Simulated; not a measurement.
## Electronic structure of TiSn₁₅O₃₂ (cell with a defect) in real space

```yaml
crystal:
  lattice:
    - [-4.82719, -4.82719, -6.47630]
    - [4.82719, -4.82719, 6.47630]
    - [-4.82719, 4.82719, 6.47630]
  atoms:
    - { symbol: Ti, position: [0.00000, 0.87500, 0.37500] }
    - { symbol: Sn, position: [0.00000, 0.12299, 0.62299] }
    - { symbol: Sn, position: [0.00000, 0.37500, 0.87500] }
    - { symbol: Sn, position: [0.00000, 0.62701, 0.12701] }
    - { symbol: Sn, position: [0.50000, 0.87500, 0.87500] }
    - { symbol: Sn, position: [0.50000, 0.12500, 0.12500] }
    - { symbol: Sn, position: [0.50000, 0.37500, 0.37500] }
    - { symbol: Sn, position: [0.50000, 0.62500, 0.62500] }
    - { symbol: Sn, position: [0.00000, 0.50260, 0.49892] }
    - { symbol: Sn, position: [0.00000, 0.75108, 0.74740] }
    - { symbol: Sn, position: [0.00000, 0.99892, 0.00260] }
    - { symbol: Sn, position: [0.00000, 0.24740, 0.25108] }
    - { symbol: Sn, position: [0.50189, 0.50141, 0.00141] }
    - { symbol: Sn, position: [0.50189, 0.75047, 0.25047] }
    - { symbol: Sn, position: [0.49811, 0.99953, 0.49953] }
    - { symbol: Sn, position: [0.49811, 0.24859, 0.74859] }
    - { symbol: O, position: [0.00000, 0.72645, 0.52355] }
    - { symbol: O, position: [0.00000, 0.97194, 0.77826] }
    - { symbol: O, position: [0.00000, 0.22057, 0.02943] }
    - { symbol: O, position: [0.00000, 0.47174, 0.27806] }
    - { symbol: O, position: [0.49649, 0.72024, 0.02625] }
    - { symbol: O, position: [0.50000, 0.97147, 0.27853] }
    - { symbol: O, position: [0.50351, 0.22375, 0.52976] }
    - { symbol: O, position: [0.50000, 0.47147, 0.77853] }
    - { symbol: O, position: [0.00000, 0.02355, 0.22645] }
    - { symbol: O, position: [0.00000, 0.27826, 0.47194] }
    - { symbol: O, position: [0.00000, 0.52943, 0.72057] }
    - { symbol: O, position: [0.00000, 0.77806, 0.97174] }
    - { symbol: O, position: [0.50351, 0.02976, 0.72375] }
    - { symbol: O, position: [0.50000, 0.27853, 0.97147] }
    - { symbol: O, position: [0.49649, 0.52625, 0.22024] }
    - { symbol: O, position: [0.50000, 0.77853, 0.47147] }
    - { symbol: O, position: [0.18821, 0.85087, 0.35087] }
    - { symbol: O, position: [0.18821, 0.08734, 0.58734] }
    - { symbol: O, position: [0.19353, 0.34591, 0.84591] }
    - { symbol: O, position: [0.19353, 0.59762, 0.09762] }
    - { symbol: O, position: [0.69347, 0.84554, 0.84795] }
    - { symbol: O, position: [0.69347, 0.09552, 0.09793] }
    - { symbol: O, position: [0.69347, 0.34795, 0.34554] }
    - { symbol: O, position: [0.69347, 0.59793, 0.59552] }
    - { symbol: O, position: [0.81179, 0.66266, 0.16266] }
    - { symbol: O, position: [0.81179, 0.89913, 0.39913] }
    - { symbol: O, position: [0.80647, 0.15238, 0.65238] }
    - { symbol: O, position: [0.80647, 0.40409, 0.90409] }
    - { symbol: O, position: [0.30653, 0.65448, 0.65207] }
    - { symbol: O, position: [0.30653, 0.90446, 0.90205] }
    - { symbol: O, position: [0.30653, 0.15207, 0.15448] }
    - { symbol: O, position: [0.30653, 0.40205, 0.40446] }
```

The program warned that a starting moment wasn't kept; spin-polarised, but the moments vanished.

The calculation used DFT PBE, scalar-relativistic, plane waves, PAW.

In a PAW calculation such maps are meaningful between the atoms, not at the nuclei.

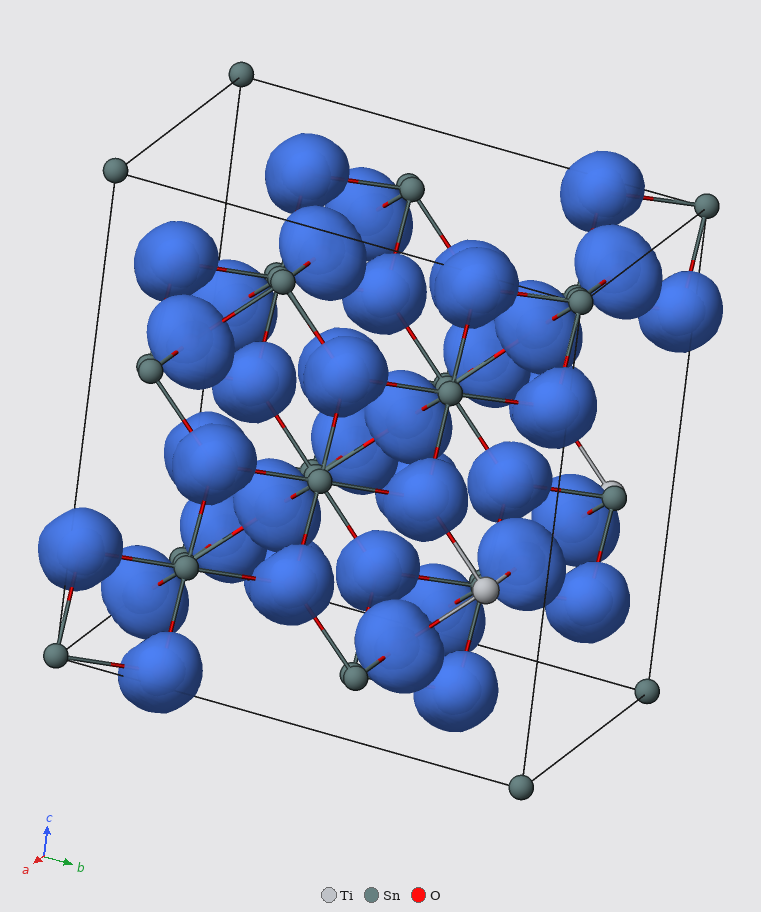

Figure 1. Isosurface of the electron localisation function at 0.75 (blue), seen slightly off an axis. Only the valence region is drawn (cores and ρ < 0.01 e/Å³ removed). Sticks mark near contacts.

### Where are the electrons localised?

The ELF exceeds this value in 32 regions wrapped around O (the valence shell of each), counted in one cell of 48 atoms. Regions shared between cells count once. Profiles from the grid: Ti–O (2.00 Å): the ELF peaks at about 0.85 in the valence shell of O, 0.6 Å from its nucleus, and is about 0.20 at the midpoint; no shared electron pair shows on this line. Sn–O (2.08 Å): the ELF peaks at about 0.80 in the valence shell of O, 0.6 Å from its nucleus, and is about 0.25 at the midpoint: no shared electron pair shows on this line.

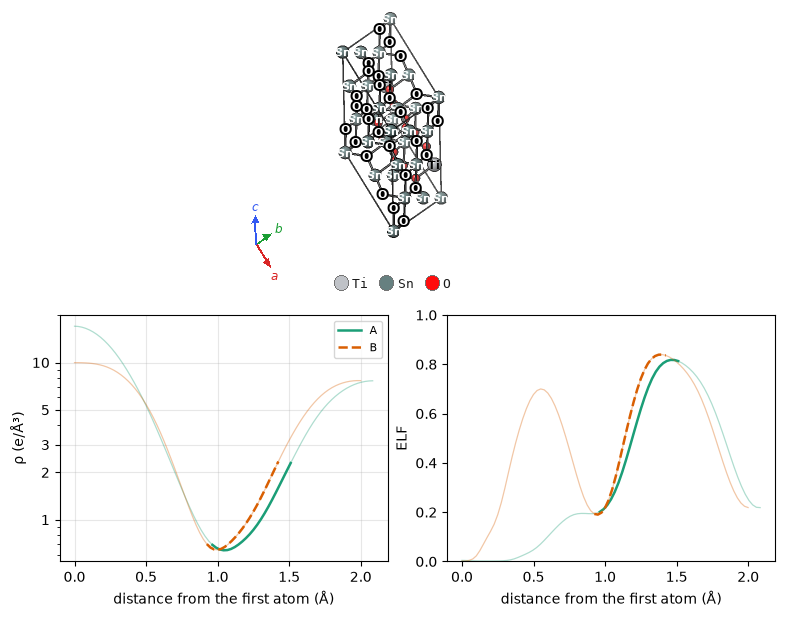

Figure 2. Valence electron density and ELF along straight lines between neighbouring atoms. Thin, pale parts lie inside the atomic spheres. The structure is drawn too.

### Which curve belongs to which contact (Sn–O and Ti–O)? The first atom named is at distance zero.

Curve A: Sn–O (2.08 Å): ρ is about 0.64 e/Å³ halfway; the ELF peaks at about 0.80 in the valence shell of O, 0.6 Å from its nucleus, and is about 0.25 at the midpoint; no shared electron pair shows on this line. Curve B: Ti–O (2.00 Å): ρ is about 0.64 e/Å³ halfway; the ELF peaks at about 0.85 in the valence shell of O, 0.6 Å from its nucleus, and is about 0.20 at the midpoint; no shared electron pair shows on this line.

### Does the calculation give a band gap?

It is gapped, with a Kohn–Sham gap of 1.9 eV on the k-point mesh (the band edges may lie off the mesh, which would make the gap smaller).

The PBE relaxation behind this (48 atoms in its input) took 1.9 min (wall time) on 4 threads of Intel Xeon 6975P-C (Granite Rapids), with a peak memory of 3 GiB. Launch command: `dft run input.yaml --threads 4 --pin off --max-ram 6144MiB --backend cpu --events-out ev --progress --plain --runs-dir out`. The host was shared, so the time is rough. The program was a development build.
